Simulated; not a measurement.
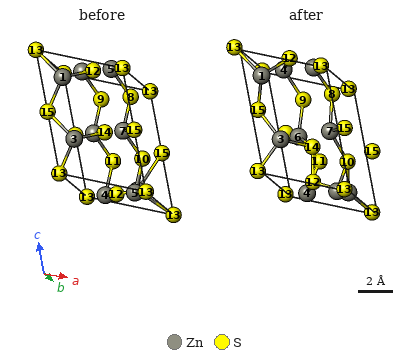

The structure of a defect cell of composition Zn$_{7}$S$_{8}$ (started half-way along a vacancy jump, in the symmetry of that start) before (left) and after (right) a relaxation, at one scale.

The picture is a ball-and-stick view of the cell of the calculation (origin shifted), seen from a free direction.

These are results of DFT PBEsol, scalar-relativistic, plane waves, PAW, not measurements. (plane-wave cutoff 420 eV; k-point mesh 4 × 4 × 4; occupations gaussian; smearing width 0.05 eV; no spin polarisation; atoms relaxed in a fixed cell; force threshold 0.02 eV/Å; at most 60 steps)

Question: Describe what moved and what it gained.

Answer: The energy falls by 18.512 eV per cell of the calculation in 14 geometry steps. Largest force component: 50 eV/Å at the start, 0.0046 eV/Å at the end. The largest move is that of an S atom, 0.90 Å roughly along −c. Largest moves by element: S 0.90 Å, Zn 0.59 Å. The cell doesn't change. Some distances before and after: S–S 3.782 → 2.112 Å, S–Zn 1.343 → 2.370 Å, S–Zn 2.995 → 2.369 Å, S–Zn 2.992 → 2.439 Å. New near contacts form: S–S (3.78 → 2.11 Å). Bond angles that change, for instance: Zn–S–Zn 124.7° → 105.8°, S–Zn–S 109.2° → 93.2°, S–Zn–S 109.2° → 94.5°.

Limits of the set-up: the periodic images lie only 7.3 Å apart, so the values are limited by the cell's size.

The PBEsol relaxation behind this (15 atoms in its input) took 3.4 min of wall time on 4 threads of Intel Xeon Platinum 8559C (Emerald Rapids), with a peak memory of 1.4 GiB. The command was `dft run input.yaml --threads 4 --pin off --max-ram 9216MiB --backend cpu --events-out ev --progress --plain --runs-dir out`. The host was shared with other jobs. The program was a development build.
